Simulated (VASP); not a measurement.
## A series of single points on Re

System: Re (R-3m, 3 atoms in the cell).
Method: Kohn-Sham DFT of a periodic cell, PBE, VASP PAW PBE potentials, recommended, no spin polarisation (VASP 6.6.1).

The 6 runs differ only in the geometry, by an even scaling of the cell at fixed fractional positions. The structure derives from a Materials Project entry.

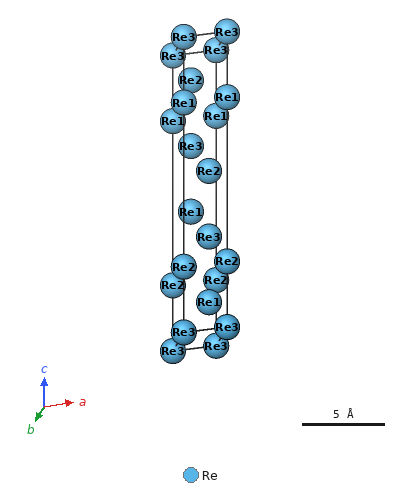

Figure 1. The structure of run 4 (spheres-only view of the cell 3 times as large as that of the calculation, set on its symmetry axes, seen at an oblique angle; atoms are numbered from 1 in the order of the input).

## INCAR of run 4
```
  PREC = Accurate
  ENCUT = 520
  EDIFF = 1E-7
  ISMEAR = -1
  SIGMA = 0.05
  LREAL = False
  LASPH = True
  NELM = 80
  ALGO = Normal
  ISIF = 2
  LWAVE = False
  LCHARG = False
  GGA = PE
  NBANDS = 18
```

## KPOINTS of run 4
```
Automatic mesh
0
Gamma
  11 11 11
```

## POSCAR of run 4
```
Re
1.0
    1.3839231524      0.7990084046      6.6986080885
   -1.3839231524      0.7990084046      6.6986080885
    0.0000000000     -1.5980168092      6.6986080885
Re
3
Direct
    0.7778261200      0.7778261200      0.7778261200
    0.2221738800      0.2221738800      0.2221738800
    0.0000000000      0.0000000000      0.0000000000
```

Command:
```bash
cat potpaw_PBE.64/Re/POTCAR > POTCAR
mpirun -np 1 vasp_std > vasp.out
```

Lattice vectors (Å) and fractional positions of run 4:
```
   1.383923    0.799008    6.698608
  -1.383923    0.799008    6.698608
   0.000000   -1.598017    6.698608
Re  0.777826  0.777826  0.777826
Re  0.222174  0.222174  0.222174
Re  0.000000  0.000000  0.000000
```

Run 3 has the same physical settings and fractional positions; its lattice vectors (Å) are:
```
   1.374635    0.793646    6.653650
  -1.374635    0.793646    6.653650
   0.000000   -1.587292    6.653650
```

## Results, with one run withheld

```tsv
run	volume per atom (Å³)	free energy per atom, from the lowest run given (meV)	pressure (GPa)
1	13.925	90.74	30.62
2	14.222	43.38	20.52
3	14.518	?	?
4	14.814	0.00	3.29
5	15.110	0.55	−4.02
6	15.407	13.90	−10.58
```

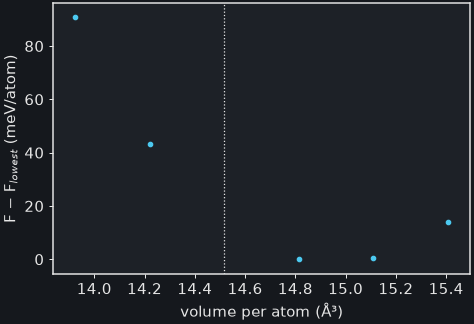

Figure 2. Free energy per atom of the runs given; the dotted line marks run 3.

What should run 3 give?

A cubic polynomial in V^(−2/3) (the Birch–Murnaghan form), fitted to the 5 runs given, misses them by at most 0.03 meV per atom. With x = V^(−2/3) − 0.16681 Å⁻², it reads F = 4.4863 + 5833.2 x + 1.4415e+06 x² + 1.2941e+06 x³ (meV per atom). At run 3 it gives 13.78 meV per atom, and the run itself gives 13.74. The slope of the fit gives a pressure −dF/dV of 11.58 GPa there, and the run prints 11.44 GPa. The two needn't agree exactly: the fit is approximate, and the printed stress carries an error of its own. The fit has its minimum at 14.950 Å³ per atom, where V d²F/dV² gives 371 GPa. Cell shape and fractional positions are held, so this is the stiffness under even scaling; the relaxed bulk modulus wasn't computed.

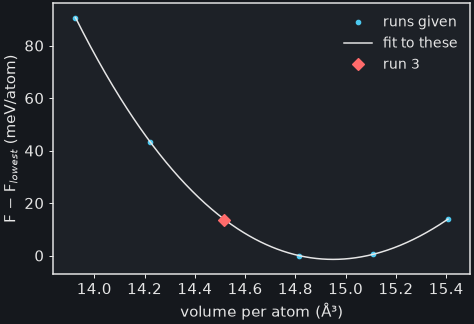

Figure 3. The fit and the withheld run.

## OSZICAR and lines of OUTCAR (run 3)
```
N       E                     dE             d eps       ncg     rms          rms(c)
DAV:   1     0.732621179149E+02    0.73262E+02   -0.97046E+03 10122   0.140E+03
DAV:   2    -0.313259361041E+02   -0.10459E+03   -0.95786E+02  9758   0.409E+02
DAV:   3    -0.386960507825E+02   -0.73701E+01   -0.63608E+01  8330   0.214E+02
DAV:   4    -0.392454810899E+02   -0.54943E+00   -0.50982E+00  8892   0.373E+01
DAV:   5    -0.392698431198E+02   -0.24362E-01   -0.23916E-01  8748   0.662E+00    0.537E+01
DAV:   6    -0.377649217587E+02    0.15049E+01   -0.13851E+00  8826   0.289E+01    0.224E+01
DAV:   7    -0.373466729077E+02    0.41825E+00   -0.18362E+00 10404   0.310E+01    0.290E+00
DAV:   8    -0.372104881264E+02    0.13618E+00   -0.61422E-01 10100   0.161E+01    0.583E-01
DAV:   9    -0.371989933239E+02    0.11495E-01   -0.23069E-02  8288   0.127E+00    0.216E-01
DAV:  10    -0.371979424678E+02    0.10509E-02   -0.16166E-03  9750   0.800E-01    0.113E-01
DAV:  11    -0.371979406135E+02    0.18544E-05   -0.46532E-05  8336   0.629E-02    0.840E-02
DAV:  12    -0.371979294047E+02    0.11209E-04   -0.73186E-05  8936   0.896E-02    0.139E-02
DAV:  13    -0.371979300943E+02   -0.68954E-06   -0.31944E-06  8064   0.269E-02    0.127E-02
DAV:  14    -0.371979294322E+02    0.66207E-06   -0.25402E-07  4098   0.113E-02    0.940E-03
DAV:  15    -0.371979290760E+02    0.35621E-06   -0.11009E-06  7344   0.840E-03    0.140E-03
DAV:  16    -0.371979291093E+02   -0.33331E-07   -0.20632E-08  3120   0.512E-03
   1 F= -.37197929E+02 E0= -.37186623E+02  d E =-.226119E-01
[... from OUTCAR:]
  free energy    TOTEN  =       -37.19792911 eV
  energy without entropy =      -37.17531721  energy(sigma->0) =      -37.18662316
 E-fermi :   8.1366     XC(G=0): -13.8052     alpha+bet :-14.9077
  free  energy   TOTEN  =       -37.1979291093 eV
  energy  without entropy=      -37.1753172063  energy(sigma->0) =      -37.18662316
```

Notes: Spin–orbit coupling is left out, which matters for Re.

Wall times with 3 atoms in the input: PBE equation of state (5 runs), 7.2 to 9.2 min each; PBE single point, 9.3 min. They ran on one MPI rank of AMD EPYC 9R45 (Zen 5). The times give a sense of scale, and aren't a controlled comparison. The hosts were shared with other jobs, which can slow a run.
